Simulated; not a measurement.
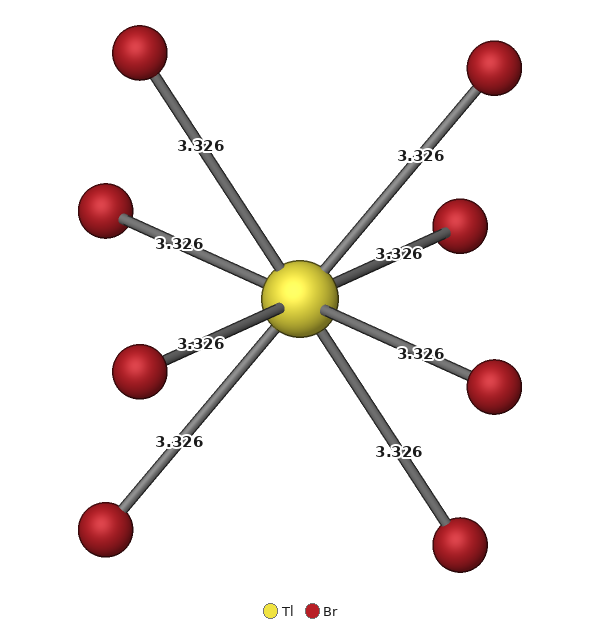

The surroundings of site Tl1 (at 0.000, 0.000, 0.000) in TlBr (Pm-3m, No. 221), with bond lengths in Å.

Source of the atomic positions: the geometry relaxed with DFT LDA, scalar-relativistic, plane waves, PAW.

```yaml
crystal:
  lattice:
    - [3.84056, 0.00000, 0.00000]
    - [0.00000, 3.84056, 0.00000]
    - [0.00000, 0.00000, 3.84056]
  atoms:
    - { symbol: Tl, position: [0.00000, 0.00000, 0.00000] }
    - { symbol: Br, position: [0.50000, 0.50000, 0.50000] }
```

Bond valence s = exp((R0 − d)/b), R0 fitted to published crystal structures with b = 0.37 Å; R0 in Å: Tl+–Br 2.649.

Question: Calculate the bond-valence sum of Tl1 from the bonds drawn.

Answer: 8 × 0.160 = 1.28 v.u., against a formal valence of 1: overbonded (bonds short for this ion) by 0.28.

Question: And over the whole structure?

Answer:
| site | x, y, z | formal valence | bond-valence sum | difference |
| --- | --- | --- | --- | --- |
| Tl1 | 0.000, 0.000, 0.000 | +1 | 1.28 | 0.28 |
| Br1 | 0.500, 0.500, 0.500 | −1 | 1.28 | 0.28 |

These sums include all anions within 5 Å. The global instability index (root mean square of the differences over all atoms) is 0.28 v.u.: above 0.2, which by the usual rule of thumb marks a strained structure, or a parameter that doesn't suit the bond. Cells relaxed with LDA tend to have short bonds, which raises the sums.

A run of the LDA cell relaxation behind this (2 atoms in its input) took 19 s of wall time on one thread of Arm Neoverse N1. Command: `dft run input.yaml --threads 1 --pin off --max-ram 1228MiB --backend cpu --events-out ev --progress --plain --runs-dir out`. The host was shared, so the time is rough. The program was a development build.
